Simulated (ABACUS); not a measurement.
Run report: KI, band-structure run

- system: KI (2 atoms in the cell)
- method: Kohn-Sham DFT of a periodic cell, PBEsol, PseudoDojo NC SR 0.5 PBE stringent, no spin polarisation (ABACUS 3.10.1)

The structure derives from an entry of the Crystallography Open Database. It belongs to a series of runs on one base structure; here: bands on the converged density.

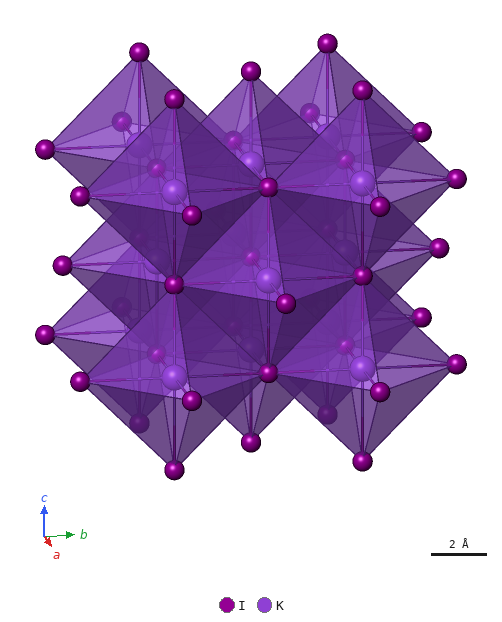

**Figure 1.** The input geometry (polyhedral view of the cell 4 times as large as that of the calculation, set on its symmetry axes, seen slightly off an axis; polyhedra are completed across the faces of the cell).

Input
```
INPUT_PARAMETERS
suffix              KI
calculation         nscf
basis_type          pw
pseudo_dir          ./
symmetry            -1
dft_functional      pbesol
ecutwfc             113.0
pseudo_rcut         10
nspin               1
nbands              27
ks_solver           dav
smearing_method     fd
smearing_sigma      0.00367493
scf_thr             1e-08
scf_nmax            100
mixing_type         broyden
mixing_beta         0.7
init_chg            file
pw_diag_thr         1e-07
out_band            1
kpar                4
```

File STRU
```
ATOMIC_SPECIES
I 126.9045 I.upf
K 39.0983 K.upf

LATTICE_CONSTANT
1.8897261246

LATTICE_VECTORS
0.0000000000 3.5327750000 3.5327750000
3.5327750000 0.0000000000 3.5327750000
3.5327750000 3.5327750000 0.0000000000

ATOMIC_POSITIONS
Cartesian

I
0.0
1
3.5327750000 3.5327750000 3.5327750000 1 1 1

K
0.0
1
0.0000000000 0.0000000000 0.0000000000 1 1 1
```

File KPT
```
K_POINTS
12
Line
0.00000000 0.00000000 0.00000000 10 // G
0.50000000 0.00000000 0.50000000 10 // X
0.50000000 0.25000000 0.75000000 10 // W
0.37500000 0.37500000 0.75000000 10 // K
0.00000000 0.00000000 0.00000000 10 // G
0.50000000 0.50000000 0.50000000 10 // L
0.62500000 0.25000000 0.62500000 10 // U
0.50000000 0.25000000 0.75000000 10 // W
0.50000000 0.50000000 0.50000000 10 // L
0.37500000 0.37500000 0.75000000 1 // K
0.62500000 0.25000000 0.62500000 10 // U
0.50000000 0.00000000 0.50000000 1 // X
```

Run on 4 threads of AMD EPYC (Zen 4), 16 GiB of memory available, shared host.

Launch command:
```bash
OMP_NUM_THREADS=1 mpirun -np 4 abacus > log
```

What the program printed
```
ABACUS v3.10.1

               Atomic-orbital Based Ab-initio Computation at UStc

 ------------------------------------------------------------------------------------

 READING GENERAL INFORMATION
                           global_out_dir = OUT.KI/
                           global_in_card = INPUT
                               pseudo_dir = ./
                              orbital_dir =
                                    DSIZE = 4
                                    GSIZE = 1

 READING UNITCELL INFORMATION
                                    ntype = 2
                  lattice constant (Bohr) = 1.88973
              lattice constant (Angstrom) = 1

 READING ATOM TYPE 1
                               atom label = I
                      L=0, number of zeta = 1
                      L=1, number of zeta = 1
                      L=2, number of zeta = 1
             number of atom for this type = 1

 READING ATOM TYPE 2
                               atom label = K
                      L=0, number of zeta = 1
                      L=1, number of zeta = 1
                      L=2, number of zeta = 1
             number of atom for this type = 1

                        TOTAL ATOM NUMBER = 2
CARTESIAN COORDINATES ( UNIT =       1.889726124600 Bohr ).
    atom                   x                   y                   z     mag                  vx                  vy                  vz
tauc_I1            3.5327750000        3.5327750000        3.5327750000  0.0000        0.0000000000        0.0000000000        0.0000000000
tauc_K1            0.0000000000        0.0000000000        0.0000000000  0.0000        0.0000000000        0.0000000000        0.0000000000

                          Volume (Bohr^3) = 595.079
                             Volume (A^3) = 88.1815

 Lattice vectors: (Cartesian coordinate: in unit of a_0)
                   +0            +3.53277            +3.53277
             +3.53277                  +0            +3.53277
             +3.53277            +3.53277                  +0
 Reciprocal vectors: (Cartesian coordinate: in unit of 2 pi/a_0)
            -0.141532           +0.141532           +0.141532
            +0.141532           -0.141532           +0.141532
            +0.141532           +0.141532           -0.141532
 The esolver type has been set to : ksdft_pw

                PAO radial cut off (Bohr) = 10

 Read in pseudopotential file is I.upf
                     pseudopotential type = NC
          exchange-correlation functional = PBE
                 nonlocal core correction = 1
                        valence electrons = 25
                                     lmax = 3
                           number of zeta = 5
                     number of projectors = 8
                           L of projector = 0
                           L of projector = 0
                           L of projector = 1
                           L of projector = 1
                           L of projector = 2
                           L of projector = 2
                           L of projector = 3
                           L of projector = 3
 XC functional updated to : pbesol
          exchange-correlation functional = PBESOL
                PAO radial cut off (Bohr) = 10

 Read in pseudopotential file is K.upf
                     pseudopotential type = NC
          exchange-correlation functional = PBE
                 nonlocal core correction = 1
                        valence electrons = 9
                                     lmax = 2
                           number of zeta = 3
                     number of projectors = 6
                           L of projector = 0
                           L of projector = 0
                           L of projector = 1
                           L of projector = 1
                           L of projector = 2
                           L of projector = 2
 XC functional updated to : pbesol
          exchange-correlation functional = PBESOL
     initial pseudo atomic orbital number = 18

 SETUP THE ELECTRONS NUMBER
             electron number of element I = 25
       total electron number of element I = 25
             electron number of element K = 9
       total electron number of element K = 9
            AUTOSET number of electrons:  = 34
                           occupied bands = 17
                                   NBANDS = 27
                                   NLOCAL = 18

%%%%%%%%%%%%%%%%%%%%%%%%%%%%%%%%%%%%%%%%%%%%%%%%%%%%%%%%%%%%%%%%%%%%%%%%%%%%%%%%%%%%%%%%%%%%%%%%%%%%%%%%%%
 Warning: the number of valence electrons in pseudopotential > 7 for I: [Kr] 4d10 5s2 5p5
 Warning: the number of valence electrons in pseudopotential > 1 for K: [Ar] 4s1
 Pseudopotentials with additional electrons can yield (more) accurate outcomes, but may be less efficient.
 If you're confident that your chosen pseudopotential is appropriate, you can safely ignore this warning.
%%%%%%%%%%%%%%%%%%%%%%%%%%%%%%%%%%%%%%%%%%%%%%%%%%%%%%%%%%%%%%%%%%%%%%%%%%%%%%%%%%%%%%%%%%%%%%%%%%%%%%%%%%

 SETUP THE PLANE WAVE BASIS
 energy cutoff for charge/potential (unit:Ry) = 452
            fft grid for charge/potential = [ 64, 64, 64 ]
                        fft grid division = [ 1, 1, 1 ]
        big fft grid for charge/potential = [ 64, 64, 64 ]
                                     nbxx = 262144
                                     nrxx = 262144

 SETUP PLANE WAVES FOR CHARGE/POTENTIAL
                    number of plane waves = 96545
                         number of sticks = 2773

 PARALLEL PW FOR CHARGE/POTENTIAL
     PROC   COLUMNS(POT)             PW
        1           2773          96545
 --------------- sum -------------------
        1           2773          96545
                            number of |g| = 682
                                  max |g| = 40.8638
                                  min |g| = 0

----------- Double Check Mixing Parameters Begin ------------
mixing_type: broyden
mixing_beta: 0.7
mixing_gg0: 1
mixing_gg0_min: 0.1
mixing_ndim: 8
----------- Double Check Mixing Parameters End ------------

 SETUP K-POINTS
                                    nspin = 1
                                   nkstot = 102
K-POINTS DIRECT COORDINATES
 KPOINTS    DIRECT_X    DIRECT_Y    DIRECT_Z  WEIGHT
       1  0.00000000  0.00000000  0.00000000  1.0000
       2  0.05000000  0.00000000  0.05000000  1.0000
       3  0.10000000  0.00000000  0.10000000  1.0000
       4  0.15000000  0.00000000  0.15000000  1.0000
       5  0.20000000  0.00000000  0.20000000  1.0000
       6  0.25000000  0.00000000  0.25000000  1.0000
       7  0.30000000  0.00000000  0.30000000  1.0000
       8  0.35000000  0.00000000  0.35000000  1.0000
       9  0.40000000  0.00000000  0.40000000  1.0000
      10  0.45000000  0.00000000  0.45000000  1.0000
      11  0.50000000  0.00000000  0.50000000  1.0000
      12  0.50000000  0.02500000  0.52500000  1.0000
      13  0.50000000  0.05000000  0.55000000  1.0000
      14  0.50000000  0.07500000  0.57500000  1.0000
      15  0.50000000  0.10000000  0.60000000  1.0000
      16  0.50000000  0.12500000  0.62500000  1.0000
      17  0.50000000  0.15000000  0.65000000  1.0000
      18  0.50000000  0.17500000  0.67500000  1.0000
      19  0.50000000  0.20000000  0.70000000  1.0000
      20  0.50000000  0.22500000  0.72500000  1.0000
      21  0.50000000  0.25000000  0.75000000  1.0000
      22  0.48750000  0.26250000  0.75000000  1.0000
      23  0.47500000  0.27500000  0.75000000  1.0000
      24  0.46250000  0.28750000  0.75000000  1.0000
      25  0.45000000  0.30000000  0.75000000  1.0000
      26  0.43750000  0.31250000  0.75000000  1.0000
      27  0.42500000  0.32500000  0.75000000  1.0000
      28  0.41250000  0.33750000  0.75000000  1.0000
      29  0.40000000  0.35000000  0.75000000  1.0000
      30  0.38750000  0.36250000  0.75000000  1.0000
[... 72 further k points ...]

           k-point number in this process = 26
       minimum distributed K point number = 25

[... K-POINTS CARTESIAN COORDINATES: 26 rows ...]

[... K-POINTS DIRECT COORDINATES: 26 rows ...]

 SETUP PLANE WAVES FOR WAVE FUNCTIONS
     energy cutoff for wavefunc (unit:Ry) = 113
              fft grid for wave functions = [ 64, 64, 64 ]
                    number of plane waves = 13851
                         number of sticks = 757

 PARALLEL PW FOR WAVE FUNCTIONS
     PROC   COLUMNS(POT)             PW
        1            757          13851
 --------------- sum -------------------
        1            757          13851

 SETUP NONLOCAL PSEUDOPOTENTIALS IN PLANE WAVE BASIS
 I non-local projectors:
 projector 1 L=0
 projector 2 L=0
 projector 3 L=1
 projector 4 L=1
 projector 5 L=2
 projector 6 L=2
 projector 7 L=3
 projector 8 L=3
 K non-local projectors:
 projector 1 L=0
 projector 2 L=0
 projector 3 L=1
 projector 4 L=1
 projector 5 L=2
 projector 6 L=2
      TOTAL NUMBER OF NONLOCAL PROJECTORS = 50

 Init Non-Local PseudoPotential table :
 Init Non-Local-Pseudopotential done.

                                     npwx = 12150

 Make real space PAO into reciprocal space.
       max mesh points in Pseudopotential = 1001
     dq(describe PAO in reciprocal space) = 0.01
                                    max q = 1280

 number of pseudo atomic orbitals for I is 5
WARNING: norm of atomic wavefunction # 5 of atomic type I is 0.999992, renormalized

 number of pseudo atomic orbitals for K is 3
WARNING: norm of atomic wavefunction # 3 of atomic type K is 0.990334, renormalized

 -------------------------------------------
 NONSELF-CONSISTENT
 -------------------------------------------
                                 init_chg = file
 try to read charge from file
 Read in the charge density: OUT.KI//KI-CHARGE-DENSITY.restart

 PW ALGORITHM --------------- ION=   1  ELEC=   1--------------------------------

 k(1/102) Iter steps (avg)=13 threshold=1e-07
 k(2/102) Iter steps (avg)=17 threshold=1e-07

 k(3/102) Iter steps (avg)=16 threshold=1e-07
 k(4/102) Iter steps (avg)=15 threshold=1e-07

 k(5/102) Iter steps (avg)=15 threshold=1e-07

 k(6/102) Iter steps (avg)=15 threshold=1e-07
 k(7/102) Iter steps (avg)=17 threshold=1e-07
 k(8/102) Iter steps (avg)=19 threshold=1e-07
 k(9/102) Iter steps (avg)=24 threshold=1e-07
 k(10/102) Iter steps (avg)=17 threshold=1e-07

 k(11/102) Iter steps (avg)=19 threshold=1e-07
 k(12/102) Iter steps (avg)=22 threshold=1e-07
 k(13/102) Iter steps (avg)=27 threshold=1e-07
 k(14/102) Iter steps (avg)=26 threshold=1e-07
 k(15/102) Iter steps (avg)=19 threshold=1e-07
 k(16/102) Iter steps (avg)=18 threshold=1e-07
 k(17/102) Iter steps (avg)=15 threshold=1e-07
 k(18/102) Iter steps (avg)=22 threshold=1e-07
 k(19/102) Iter steps (avg)=15 threshold=1e-07
 k(20/102) Iter steps (avg)=16 threshold=1e-07
 k(21/102) Iter steps (avg)=16 threshold=1e-07
 k(22/102) Iter steps (avg)=19 threshold=1e-07
 k(23/102) Iter steps (avg)=19 threshold=1e-07
 k(24/102) Iter steps (avg)=20 threshold=1e-07
 k(25/102) Iter steps (avg)=19 threshold=1e-07
 k(26/102) Iter steps (avg)=19 threshold=1e-07
[... levels at 26 k points of this process ...]

 Density error is 0.00000000000
                          Error Threshold = 1.00000000000e-07
----------------------------------------------------------
     Energy           Rydberg                 eV
----------------------------------------------------------
 E_KohnSham     -685.0178560021      -9320.1460733720
 E_KS(sigma->0) -685.0178560021      -9320.1460733719
 E_Harris       -685.0178560021      -9320.1460733720
 E_band         -114.0547481383      -1551.7944586355
 E_one_elec     -589.3536941416      -8018.5683776756
 E_Hartree      274.8699460331       3739.7974750027
 E_xc           -91.3770417926       -1243.2484347640
 E_Ewald        -279.1570661009      -3798.1267359350
 E_entropy(-TS) -0.0000000000        -0.0000000001
 E_descf        0.0000000000         0.0000000000
 E_exx          0.0000000000         0.0000000000
 E_Fermi        0.2857222381         3.8874504834
----------------------------------------------------------

 charge density convergence is achieved
 final etot is -9320.1460734 eV
 EFERMI = 3.8874504834 eV

 STATE ENERGY(eV) AND OCCUPATIONS    NSPIN == 1
 1/26 kpoint (Cartesian) = 0.0000 0.0000 0.0000 (12039 pws)
       1       -170.188      0.0196078
       2       -117.195      0.0196078
       3       -117.195      0.0196078
       4       -117.195      0.0196078
       5       -39.9886      0.0196078
       6       -39.9886      0.0196078
       7       -39.9857      0.0196078
       8       -39.9857      0.0196078
       9       -39.9857      0.0196078
      10       -25.6121      0.0196078
      11       -9.12384      0.0196078
      12       -9.12384      0.0196078
      13       -9.12384      0.0196078
      14       -7.79828      0.0196078
      15        2.75139      0.0196078
      16        2.75139      0.0196078
      17        2.75139      0.0196078
      18        6.56756    1.03116e-25
      19        9.19709    1.49109e-48
      20        9.19709    1.49109e-48
      21        9.19709    1.49109e-48
      22        9.94119    5.13176e-55
      23        9.94120    5.13165e-55
      24        12.3498    6.15466e-76
      25        15.3496        0.00000
      26        15.3496        0.00000
      27        15.3496        0.00000

 2/26 kpoint (Cartesian) = 0.0000 0.014153 0.0000 (12027 pws)
       1       -170.188      0.0196078
       2       -117.195      0.0196078
       3       -117.195      0.0196078
       4       -117.195      0.0196078
       5       -39.9886      0.0196078
       6       -39.9886      0.0196078
       7       -39.9857      0.0196078
       8       -39.9857      0.0196078
       9       -39.9857      0.0196078
      10       -25.6121      0.0196078
      11       -9.12926      0.0196078
      12       -9.12430      0.0196078
      13       -9.12430      0.0196078
      14       -7.78806      0.0196078
      15        2.68772      0.0196078
      16        2.73980      0.0196078
      17        2.73980      0.0196078
      18        6.65806    1.68741e-26
      19        9.12363    6.47981e-48
      20        9.25850    4.36601e-49
      21        9.25850    4.36601e-49
      22        9.95861    3.62221e-55
      23        9.99937    1.60312e-55
      24        12.4726    5.27828e-77
      25        15.0665        0.00000
      26        15.0899        0.00000
      27        15.0899        0.00000

 3/26 kpoint (Cartesian) = 0.0000 0.028306 0.0000 (12051 pws)
       1       -170.188      0.0196078
       2       -117.195      0.0196078
       3       -117.195      0.0196078
       4       -117.195      0.0196078
       5       -39.9886      0.0196078
       6       -39.9886      0.0196078
       7       -39.9857      0.0196078
       8       -39.9857      0.0196078
       9       -39.9857      0.0196078
      10       -25.6119      0.0196078
      11       -9.14346      0.0196078
      12       -9.12563      0.0196078
      13       -9.12563      0.0196078
      14       -7.76057      0.0196078
      15        2.52367      0.0196078
      16        2.70708      0.0196078
      17        2.70708      0.0196078
      18        6.89941    1.35165e-28
      19        8.93421    2.86301e-46
      20        9.43969    1.16477e-50
      21        9.43969    1.16477e-50
      22        10.0101    1.29389e-55
      23        10.1665    5.66889e-57
      24        12.8077    6.48637e-80
      25        14.4518        0.00000
      26        14.6923        0.00000
      27        14.6923        0.00000

 4/26 kpoint (Cartesian) = 0.0000 0.042460 0.0000 (12043 pws)
       1       -170.188      0.0196078
       2       -117.195      0.0196078
       3       -117.195      0.0196078
       4       -117.195      0.0196078
       5       -39.9886      0.0196078
       6       -39.9886      0.0196078
       7       -39.9857      0.0196078
       8       -39.9857      0.0196078
       9       -39.9857      0.0196078
      10       -25.6115      0.0196078
      11       -9.16141      0.0196078
      12       -9.12772      0.0196078
      13       -9.12772      0.0196078
      14       -7.72386      0.0196078
      15        2.31568      0.0196078
      16        2.65858      0.0196078
      17        2.65858      0.0196078
      18        7.22747    1.91164e-31
      19        8.68775    3.95834e-44
      20        9.73212    3.35912e-53
      21        9.73212    3.35911e-53
      22        10.0932    2.45614e-56
      23        10.4124    4.14321e-59
      24        13.2875    4.41208e-84
      25        13.7832    2.18266e-88
      26        14.2974        0.00000
      27        14.2974        0.00000

 5/26 kpoint (Cartesian) = 0.0000 0.056613 0.0000 (12071 pws)
       1       -170.188      0.0196078
       2       -117.195      0.0196078
       3       -117.195      0.0196078
       4       -117.195      0.0196078
       5       -39.9886      0.0196078
       6       -39.9886      0.0196078
       7       -39.9857      0.0196078
       8       -39.9857      0.0196078
       9       -39.9857      0.0196078
      10       -25.6112      0.0196078
      11       -9.17760      0.0196078
      12       -9.13037      0.0196078
      13       -9.13037      0.0196078
      14       -7.68753      0.0196078
      15        2.11401      0.0196078
      16        2.60139      0.0196078
      17        2.60139      0.0196078
      18        7.58303    1.55956e-34
      19        8.43048    6.79475e-42
      20        10.1229    1.35592e-56
      21        10.1229    1.35591e-56
      22        10.2035    2.70513e-57
      23        10.6625    2.78921e-61
      24        13.2146    1.89633e-83
      25        13.8449    6.35512e-89
      26        13.9312        0.00000
      27        13.9312        0.00000

 6/26 kpoint (Cartesian) = 0.0000 0.070766 0.0000 (12087 pws)
       1       -170.188      0.0196078
       2       -117.195      0.0196078
       3       -117.195      0.0196078
       4       -117.195      0.0196078
       5       -39.9886      0.0196078
       6       -39.9886      0.0196078
       7       -39.9857      0.0196078
       8       -39.9857      0.0196078
       9       -39.9857      0.0196078
      10       -25.6107      0.0196078
      11       -9.18797      0.0196078
      12       -9.13333      0.0196078
      13       -9.13333      0.0196078
      14       -7.65955      0.0196078
      15        1.94980      0.0196078
      16        2.54256      0.0196078
      17        2.54256      0.0196078
      18        7.92305    1.73624e-37
      19        8.18986    8.35851e-40
      20        10.3342    1.98107e-58
      21        10.5949    1.07675e-60
      22        10.5949    1.07674e-60
      23        10.7912    2.12403e-62
      24        12.8587    2.33756e-80
      25        13.6104    6.91499e-87
      26        13.6104    6.91498e-87
      27        14.4056        0.00000

[... levels at 20 further k points ...]

 --------------------------------------------
 !FINAL_ETOT_IS -9320.146073371950 eV
 --------------------------------------------

 Output bands in file: OUT.KI/BANDS_1.dat
```

Results in brief

- outcome: converged
- space group (tolerance 0.01 Å): Fm-3m (225)
- electrons treated: 34
- Fermi energy of the self-consistent step: 3.841 eV
- gap on the band path: 3.82 eV
- wall time: 32 s (CPU time 2.1 min)
- peak memory: 1.2 GiB
